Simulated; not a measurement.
NiSi: molecular dynamics (part 1 of 4)

- system: NiSi (P1, 16 atoms in the cell)
- method: DFT PBE, scalar-relativistic, plane waves, PAW, PAW set soft_1, no spin polarisation

The structure derives from an entry of the Crystallography Open Database. It belongs to a series of runs on one base structure; here: dynamics from the last frame of the run before. Figures and captions count atoms from 1; the log counts them from 0 in places.

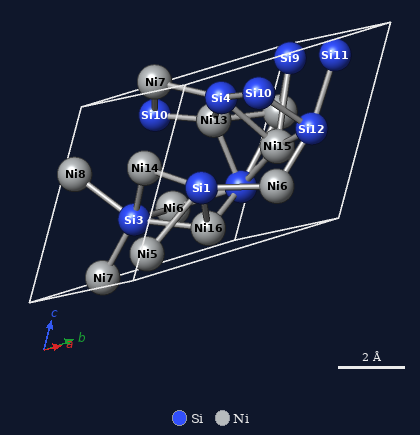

Fig. 1: The input geometry (ball-and-stick view of the cell of the calculation, set on other vectors, seen at an oblique angle; atoms are numbered from 1 in the order of the input).

### Summary

```json
{"quantity": "outcome", "value": "finished"}
{"quantity": "mean temperature over the second half", "value": "2163 K"}
{"quantity": "trajectory", "value": "300 steps, 900 fs"}
{"quantity": "ensemble", "value": "nvt_langevin"}
{"quantity": "temperature in the input", "value": "2100.0 K"}
{"quantity": "time step", "value": "3.0 fs"}
{"quantity": "space group of the start (tolerance 0.01 Å)", "value": "P1 (1)"}
{"quantity": "electrons treated", "value": "176"}
{"quantity": "potential energy (free energy of the electrons) (last step)", "value": "−51805.8882 eV"}
{"quantity": "Fermi energy (last step)", "value": "14.095 eV"}
{"quantity": "largest force (length of the vector) (last step)", "value": "3.495 eV/Å"}
{"quantity": "hardware", "value": "2 threads of Arm Neoverse V2, 24 GiB of memory available, shared host"}
{"quantity": "wall time", "value": "22 min (CPU time 43 min)"}
{"quantity": "peak memory", "value": "0.78 GiB"}
```

The input asks for low accuracy. The run has no spin polarisation, so a magnetic state may lie lower. The k-point mesh may be coarse for a cell of this size, so the results may not be converged.

### The input
```yaml
accuracy: low
crystal:
  lattice:
    - [0.0, 4.641937, 4.641937]
    - [4.641937, 0.0, 4.641937]
    - [4.641937, 4.641937, 0.0]
  atoms:
    - { symbol: Si, position: [0.29049085, 0.42936777, 0.39424503] }
    - { symbol: Si, position: [0.82876748, 0.62303141, 0.29952612] }
    - { symbol: Si, position: [0.26098205, 1.09418791, 0.30220532] }
    - { symbol: Si, position: [0.43776501, 0.15742626, 0.84453493] }
    - { symbol: Ni, position: [0.08086743, -0.11431325, 0.12093943] }
    - { symbol: Ni, position: [0.64754365, 0.11127223, 0.27963266] }
    - { symbol: Ni, position: [0.21457105, 0.4893831, 0.02915405] }
    - { symbol: Ni, position: [0.01453169, 0.25785823, 0.64125578] }
    - { symbol: Si, position: [0.87968436, 0.88244514, 0.93373488] }
    - { symbol: Si, position: [0.42505034, 0.79270194, 0.82652254] }
    - { symbol: Si, position: [0.87993047, 0.46629471, 0.89913253] }
    - { symbol: Si, position: [0.80835972, 0.80480854, 0.53443726] }
    - { symbol: Ni, position: [0.62323301, 0.47859066, 0.71272721] }
    - { symbol: Ni, position: [0.14834669, 0.74589689, 0.58100884] }
    - { symbol: Ni, position: [0.82682353, 0.18247811, 0.47654012] }
    - { symbol: Ni, position: [0.53450563, 0.72908197, 0.14231075] }
basis:
  ecutwfc: 420.0
kpoints:
  mp_grid: { grid: [2, 2, 2] }
hamiltonian:
  xc: pbe
  pseudopotentials: { kind: paw, paw: { folder: soft_1 } }
scf:
  occupations: { method: fermi_dirac, width: 0.3 }
  lower_state_search: "off"
md:
  timestep: 3.0
  n_steps: 300
  ensemble: nvt_langevin
  temperature: 2100.0
  initial_velocities: maxwell_boltzmann
  seed: 204432
  friction: 0.05
```

Launched with:
```bash
dft run input.yaml --threads 2 --pin off --max-ram 5120MiB --backend cpu --events-out ev --progress --plain --runs-dir out
```

### What the program printed
```
Warning: md: disabling space-group detection — thermal motion breaks the input geometry's symmetry, so no spatial operation reduces the k-mesh or symmetrises the density; time reversal is kept, so that k and −k are solved as one point where they differ and the mesh holds both, and exact exchange and, on two spinor components, a DFT+U term hold to it where the run has them: on two components no moment then forms, and a state that bears one, which a typed moment (crystal.atoms[].spin; refused beside efield: under a hybrid functional) reaches, can lie lower, under hf by electronvolts; crystal.symmetry.detect: false (a key that needs symmetry detection or time reversal refuses this as the deck is read) with time_reversal: false beside it drops time reversal too
band count auto-derived: 113 (N_el = 176.0; filled up to band 88; 106 by the electrons, moments and atoms)
Engine: dft, aarch64-unknown-linux-gnu
Pseudopotentials: kind: paw
Pseudopotential: Si, paw, valence charge 4, recommended cutoff 420 eV (normal), [file]
Pseudopotential: Ni, paw, valence charge 18, recommended cutoff 420 eV (normal), [file]
Functional definition: PBE
  parameter kappa = 0.804
  parameter beta = 0.06672455060314922
  exchange = pbe_x(kappa = kappa, mu = beta*pi^2/3)
  correlation = pbe_c(beta = beta)
Crystal: 16 atoms, lattice volume = 200.045 Å³
Basis set: ecut = 420 eV, 3839 PW (Γ), exchange–correlation on 90×90×90 points (8 copies of the dense FFT grid, shifted against one another)
Bands: 113, of which v1, the nominal top of the filled ones, is band 88 counted from 1 (87 counted from 0)
Symmetry: 1 space group operations
k-points: 8
Non-local potential: Si, projectors of the file, l = 0: 2, l = 1: 2, l = 2: 1
Non-local potential: Ni, projectors of the file, l = 0: 3, l = 1: 2, l = 2: 3, l = 3: 1
PAW form: soft (Blöchl's): semilocal exchange-correlation on the pseudo side does not see the compensation charge
PAW one-centre angular grid: Si, 110 points (default); XC on 64 Gauss nodes
PAW one-centre angular grid: Ni, 590 points (default); XC on 64 Gauss nodes
Initial density: superposition of atomic densities (chi_scale 0.1, normalization cell, long waves kept (reshape's long-wave potential 0.00 eV rms))
Initial wavefunctions: pseudopotential atomic-orbital guess
Functional: x = pbe(κ = 0.804, μ = 0.2195149727645171), c = pbe(β = 0.06672455060314922)
SCF iter   1: F=—  HF=-51811.056300 eV  |F-HF|=—  |Δ(HF+E_count)|=         —  Δρ=1.28e-1  dr2=3.56e1  ethr=3.10e-3  ⟨swp⟩=7.0  Hψ=3799  notcnv=0
preconditioner: auto → Kerker (q_TF=auto, 2.671 Å⁻¹)  [metal: Δε(μ)=0.074 eV  Ē_g=8.343 eV  σ=0.300 eV  W_gap=0.06  n_scr=58 (ndim 8)  ℏωp=27.8 eV  f_vac=0.000  D(μ)=5.52/eV (n_scr^D=26)]
SCF iter   2: F=—  HF=-51806.997667 eV  |F-HF|=—  |Δ(HF+E_count)|=    4.06e0  Δρ=4.17e-2  dr2=7.26e0  ethr=3.10e-3  ⟨swp⟩=2.0  Hψ=1546  notcnv=0
SCF iter   3: F=—  HF=-51805.411691 eV  |F-HF|=—  |Δ(HF+E_count)|=    1.59e0  Δρ=1.93e-2  dr2=1.53e0  ethr=3.10e-3  ⟨swp⟩=2.0  Hψ=1121  notcnv=0
SCF iter   4: F=—  HF=-51805.141917 eV  |F-HF|=—  |Δ(HF+E_count)|=   2.70e-1  Δρ=8.70e-3  dr2=1.21e-1  ethr=8.70e-4  ⟨swp⟩=2.0  Hψ=1249  notcnv=0
SCF iter   5: F=—  HF=-51805.135590 eV  |F-HF|=—  |Δ(HF+E_count)|=   6.33e-3  Δρ=3.71e-3  dr2=2.88e-2  ethr=6.90e-5  ⟨swp⟩=1.0  Hψ=989  notcnv=0
SCF iter   6: F=—  HF=-51805.133397 eV  |F-HF|=—  |Δ(HF+E_count)|=   2.19e-3  Δρ=9.87e-4  dr2=2.64e-3  ethr=1.63e-5  ⟨swp⟩=1.0  Hψ=904  notcnv=0
SCF iter   7: F=—  HF=-51805.133005 eV  |F-HF|=—  |Δ(HF+E_count)|=   3.92e-4  Δρ=4.88e-4  dr2=4.22e-4  ethr=1.50e-6  ⟨swp⟩=2.0  Hψ=1323  notcnv=0
SCF iter   8: F=—  HF=-51805.132986 eV  |F-HF|=—  |Δ(HF+E_count)|=   1.88e-5  Δρ=1.46e-4  dr2=5.27e-5  ethr=2.40e-7  ⟨swp⟩=2.4  Hψ=1625  notcnv=0
SCF iter   9: F=—  HF=-51805.132970 eV  |F-HF|=—  |Δ(HF+E_count)|=   1.65e-5  Δρ=4.58e-5  dr2=3.69e-6  ethr=2.99e-8  ⟨swp⟩=2.0  Hψ=1371  notcnv=0
SCF iter  10: F=—  HF=-51805.133035 eV  |F-HF|=—  |Δ(HF+E_count)|=   6.50e-5  Δρ=1.04e-5  dr2=2.16e-7  ethr=2.10e-9  ⟨swp⟩=2.0  Hψ=1664  notcnv=0
SCF iter  11: F=—  HF=-51805.133035 eV  |F-HF|=—  |Δ(HF+E_count)|=   3.04e-8  Δρ=7.12e-6  dr2=8.92e-8  ethr=1.23e-10  ⟨swp⟩=2.0  Hψ=1612  notcnv=0
SCF iter  12: F=-51805.133035 eV  HF=-51805.133035 eV  |F-HF|=9.12e-9  |Δ(HF+E_count)|=   7.23e-9  Δρ=2.26e-6  dr2=8.93e-9  ethr=9.09e-12  ⟨swp⟩=2.1  Hψ=3312  notcnv=0
SCF 1 converged in 12 iterations: F = -51805.133035 eV  dr2 = 8.93e-9
  greatest PAW one-centre occupation: 1.001 electrons in one spin orbital (limit 2), on the Ni atom at site 5 (counted from 0), in its partial waves of l = 1
md step     0: t =     0.00 fs  T =  1968.7 K  F+E_penalty+E_count = -51805.13303475 eV  E_kin = 4.071690 eV  (12 SCF iters)
Initial density: handed on by an earlier stage of this run
Initial wavefunctions: those handed on with the density
iter 1 solved again at ethr=5.66e-5 eV; its pass at ethr=3.10e-3 eV (dr2=9.97e-2 eV) is discarded
SCF iter   1: F=—  HF=-51805.413407 eV  |F-HF|=—  |Δ(HF+E_count)|=         —  Δρ=5.90e-3  dr2=1.00e-1  ethr=5.66e-5  ⟨swp⟩=1.0  Hψ=4768  notcnv=0
preconditioner: auto → Kerker (q_TF=auto, 2.671 Å⁻¹)  [metal: Δε(μ)=0.016 eV  Ē_g=7.703 eV  σ=0.300 eV  W_gap=0.01  n_scr=58 (ndim 8)  ℏωp=27.8 eV  f_vac=0.000  D(μ)=8.01/eV (n_scr^D=58)]
SCF iter   2: F=—  HF=-51805.400430 eV  |F-HF|=—  |Δ(HF+E_count)|=   1.30e-2  Δρ=3.16e-3  dr2=3.85e-2  ethr=5.66e-5  ⟨swp⟩=1.0  Hψ=904  notcnv=0
SCF iter   3: F=—  HF=-51805.391900 eV  |F-HF|=—  |Δ(HF+E_count)|=   8.53e-3  Δρ=5.88e-4  dr2=1.21e-3  ethr=2.19e-5  ⟨swp⟩=2.5  Hψ=1338  notcnv=0
SCF iter   4: F=—  HF=-51805.391784 eV  |F-HF|=—  |Δ(HF+E_count)|=   1.16e-4  Δρ=3.40e-4  dr2=2.09e-4  ethr=6.86e-7  ⟨swp⟩=2.2  Hψ=1466  notcnv=0
SCF iter   5: F=—  HF=-51805.391659 eV  |F-HF|=—  |Δ(HF+E_count)|=   1.24e-4  Δρ=6.83e-5  dr2=1.15e-5  ethr=1.19e-7  ⟨swp⟩=1.0  Hψ=904  notcnv=0
SCF iter   6: F=—  HF=-51805.391786 eV  |F-HF|=—  |Δ(HF+E_count)|=   1.26e-4  Δρ=2.46e-5  dr2=1.86e-6  ethr=6.54e-9  ⟨swp⟩=2.5  Hψ=1633  notcnv=0
SCF iter   7: F=—  HF=-51805.391786 eV  |F-HF|=—  |Δ(HF+E_count)|=   3.09e-7  Δρ=1.31e-5  dr2=3.00e-7  ethr=1.06e-9  ⟨swp⟩=2.0  Hψ=1196  notcnv=0
SCF iter   8: F=—  HF=-51805.391785 eV  |F-HF|=—  |Δ(HF+E_count)|=   3.14e-8  Δρ=4.98e-6  dr2=3.99e-8  ethr=1.71e-10  ⟨swp⟩=2.0  Hψ=1215  notcnv=0
SCF iter   9: F=-51805.391785 eV  HF=-51805.391785 eV  |F-HF|=9.82e-9  |Δ(HF+E_count)|=   5.02e-9  Δρ=2.44e-6  dr2=1.04e-8  ethr=9.09e-12  ⟨swp⟩=4.0  Hψ=3115  notcnv=0
SCF 2 converged in 9 iterations: F = -51805.391785 eV  dr2 = 1.04e-8
md step     1: t =     3.00 fs  T =  2237.0 K  F+E_penalty+E_count = -51805.39178547 eV  E_kin = 4.626521 eV  (9 SCF iters)
[... from here on the SCF iterations and repeated set-up lines of each step are left out, up to the last step ...]
md step     2: t =     6.00 fs  T =  2628.3 K  F+E_penalty+E_count = -51805.65840585 eV  E_kin = 5.435737 eV  (9 SCF iters)
md step     3: t =     9.00 fs  T =  2522.2 K  F+E_penalty+E_count = -51805.75693082 eV  E_kin = 5.216313 eV  (9 SCF iters)
md step     4: t =    12.00 fs  T =  2770.9 K  F+E_penalty+E_count = -51805.76343619 eV  E_kin = 5.730756 eV  (9 SCF iters)
md step     5: t =    15.00 fs  T =  2490.7 K  F+E_penalty+E_count = -51805.74583125 eV  E_kin = 5.151206 eV  (8 SCF iters)
md step     6: t =    18.00 fs  T =  2960.5 K  F+E_penalty+E_count = -51805.68386040 eV  E_kin = 6.122854 eV  (8 SCF iters)
md step     7: t =    21.00 fs  T =  2482.4 K  F+E_penalty+E_count = -51805.51717595 eV  E_kin = 5.134050 eV  (8 SCF iters)
md step     8: t =    24.00 fs  T =  2119.4 K  F+E_penalty+E_count = -51805.40022317 eV  E_kin = 4.383296 eV  (9 SCF iters)
md step     9: t =    27.00 fs  T =  2590.1 K  F+E_penalty+E_count = -51805.46224826 eV  E_kin = 5.356792 eV  (9 SCF iters)
md step    10: t =    30.00 fs  T =  2932.5 K  F+E_penalty+E_count = -51805.55103032 eV  E_kin = 6.064811 eV  (9 SCF iters)
md step    11: t =    33.00 fs  T =  2661.2 K  F+E_penalty+E_count = -51805.65675596 eV  E_kin = 5.503831 eV  (8 SCF iters)
md step    12: t =    36.00 fs  T =  2457.2 K  F+E_penalty+E_count = -51805.71432044 eV  E_kin = 5.081831 eV  (8 SCF iters)
md step    13: t =    39.00 fs  T =  2369.9 K  F+E_penalty+E_count = -51805.64493327 eV  E_kin = 4.901417 eV  (8 SCF iters)
md step    14: t =    42.00 fs  T =  1903.1 K  F+E_penalty+E_count = -51805.43124471 eV  E_kin = 3.935944 eV  (8 SCF iters)
md step    15: t =    45.00 fs  T =  1865.0 K  F+E_penalty+E_count = -51805.21395332 eV  E_kin = 3.857109 eV  (8 SCF iters)
md step    16: t =    48.00 fs  T =  1648.1 K  F+E_penalty+E_count = -51805.03799331 eV  E_kin = 3.408531 eV  (8 SCF iters)
md step    17: t =    51.00 fs  T =  1470.0 K  F+E_penalty+E_count = -51804.93099789 eV  E_kin = 3.040152 eV  (9 SCF iters)
md step    18: t =    54.00 fs  T =  1597.7 K  F+E_penalty+E_count = -51804.87350036 eV  E_kin = 3.304319 eV  (8 SCF iters)
md step    19: t =    57.00 fs  T =  1389.9 K  F+E_penalty+E_count = -51804.77799096 eV  E_kin = 2.874584 eV  (9 SCF iters)
md step    20: t =    60.00 fs  T =  1894.0 K  F+E_penalty+E_count = -51804.81014633 eV  E_kin = 3.917116 eV  (9 SCF iters)
md step    21: t =    63.00 fs  T =  1910.9 K  F+E_penalty+E_count = -51804.87685588 eV  E_kin = 3.952130 eV  (8 SCF iters)
md step    22: t =    66.00 fs  T =  2017.7 K  F+E_penalty+E_count = -51804.91148477 eV  E_kin = 4.172949 eV  (9 SCF iters)
md step    23: t =    69.00 fs  T =  1624.2 K  F+E_penalty+E_count = -51805.01298095 eV  E_kin = 3.359122 eV  (8 SCF iters)
md step    24: t =    72.00 fs  T =  1441.5 K  F+E_penalty+E_count = -51805.12395207 eV  E_kin = 2.981251 eV  (8 SCF iters)
md step    25: t =    75.00 fs  T =  1482.2 K  F+E_penalty+E_count = -51805.20023355 eV  E_kin = 3.065394 eV  (9 SCF iters)
md step    26: t =    78.00 fs  T =  1240.8 K  F+E_penalty+E_count = -51805.24609426 eV  E_kin = 2.566267 eV  (8 SCF iters)
md step    27: t =    81.00 fs  T =  1736.1 K  F+E_penalty+E_count = -51805.28289223 eV  E_kin = 3.590556 eV  (8 SCF iters)
md step    28: t =    84.00 fs  T =  1669.7 K  F+E_penalty+E_count = -51805.45103508 eV  E_kin = 3.453118 eV  (9 SCF iters)
md step    29: t =    87.00 fs  T =  1953.7 K  F+E_penalty+E_count = -51805.64554365 eV  E_kin = 4.040607 eV  (9 SCF iters)
md step    30: t =    90.00 fs  T =  1446.1 K  F+E_penalty+E_count = -51805.71989266 eV  E_kin = 2.990704 eV  (9 SCF iters)
md step    31: t =    93.00 fs  T =  1323.0 K  F+E_penalty+E_count = -51805.74154186 eV  E_kin = 2.736142 eV  (8 SCF iters)
md step    32: t =    96.00 fs  T =  1536.5 K  F+E_penalty+E_count = -51805.65500068 eV  E_kin = 3.177692 eV  (8 SCF iters)
md step    33: t =    99.00 fs  T =  1665.1 K  F+E_penalty+E_count = -51805.48882958 eV  E_kin = 3.443756 eV  (8 SCF iters)
md step    34: t =   102.00 fs  T =  1552.5 K  F+E_penalty+E_count = -51805.38629841 eV  E_kin = 3.210876 eV  (9 SCF iters)
md step    35: t =   105.00 fs  T =  1690.8 K  F+E_penalty+E_count = -51805.46222715 eV  E_kin = 3.496770 eV  (9 SCF iters)
md step    36: t =   108.00 fs  T =  2375.2 K  F+E_penalty+E_count = -51805.81212291 eV  E_kin = 4.912253 eV  (8 SCF iters)
md step    37: t =   111.00 fs  T =  2509.6 K  F+E_penalty+E_count = -51806.25311593 eV  E_kin = 5.190317 eV  (8 SCF iters)
md step    38: t =   114.00 fs  T =  2487.4 K  F+E_penalty+E_count = -51806.53292827 eV  E_kin = 5.144366 eV  (8 SCF iters)
md step    39: t =   117.00 fs  T =  2020.0 K  F+E_penalty+E_count = -51806.52744569 eV  E_kin = 4.177765 eV  (8 SCF iters)
md step    40: t =   120.00 fs  T =  1869.5 K  F+E_penalty+E_count = -51806.34637664 eV  E_kin = 3.866472 eV  (9 SCF iters)
md step    41: t =   123.00 fs  T =  2204.7 K  F+E_penalty+E_count = -51806.28907776 eV  E_kin = 4.559757 eV  (8 SCF iters)
md step    42: t =   126.00 fs  T =  1927.0 K  F+E_penalty+E_count = -51806.44646970 eV  E_kin = 3.985320 eV  (8 SCF iters)
md step    43: t =   129.00 fs  T =  1468.7 K  F+E_penalty+E_count = -51806.68814807 eV  E_kin = 3.037418 eV  (7 SCF iters)
md step    44: t =   132.00 fs  T =  1265.9 K  F+E_penalty+E_count = -51806.85266830 eV  E_kin = 2.618093 eV  (8 SCF iters)
md step    45: t =   135.00 fs  T =  1664.7 K  F+E_penalty+E_count = -51807.01194614 eV  E_kin = 3.442790 eV  (8 SCF iters)
md step    46: t =   138.00 fs  T =  1399.0 K  F+E_penalty+E_count = -51807.20201941 eV  E_kin = 2.893268 eV  (8 SCF iters)
md step    47: t =   141.00 fs  T =  1467.2 K  F+E_penalty+E_count = -51807.32222592 eV  E_kin = 3.034374 eV  (8 SCF iters)
md step    48: t =   144.00 fs  T =  1968.8 K  F+E_penalty+E_count = -51807.33813721 eV  E_kin = 4.071838 eV  (8 SCF iters)
md step    49: t =   147.00 fs  T =  2000.9 K  F+E_penalty+E_count = -51807.20444527 eV  E_kin = 4.138236 eV  (8 SCF iters)
md step    50: t =   150.00 fs  T =  2500.6 K  F+E_penalty+E_count = -51806.89725368 eV  E_kin = 5.171655 eV  (9 SCF iters)
md step    51: t =   153.00 fs  T =  2706.2 K  F+E_penalty+E_count = -51806.56326800 eV  E_kin = 5.596843 eV  (8 SCF iters)
md step    52: t =   156.00 fs  T =  2670.6 K  F+E_penalty+E_count = -51806.35586924 eV  E_kin = 5.523290 eV  (8 SCF iters)
md step    53: t =   159.00 fs  T =  2854.0 K  F+E_penalty+E_count = -51806.28805626 eV  E_kin = 5.902440 eV  (8 SCF iters)
md step    54: t =   162.00 fs  T =  2549.9 K  F+E_penalty+E_count = -51806.14136227 eV  E_kin = 5.273654 eV  (8 SCF iters)
md step    55: t =   165.00 fs  T =  2550.8 K  F+E_penalty+E_count = -51805.84305097 eV  E_kin = 5.275553 eV  (9 SCF iters)
md step    56: t =   168.00 fs  T =  2274.2 K  F+E_penalty+E_count = -51805.52080373 eV  E_kin = 4.703417 eV  (8 SCF iters)
```
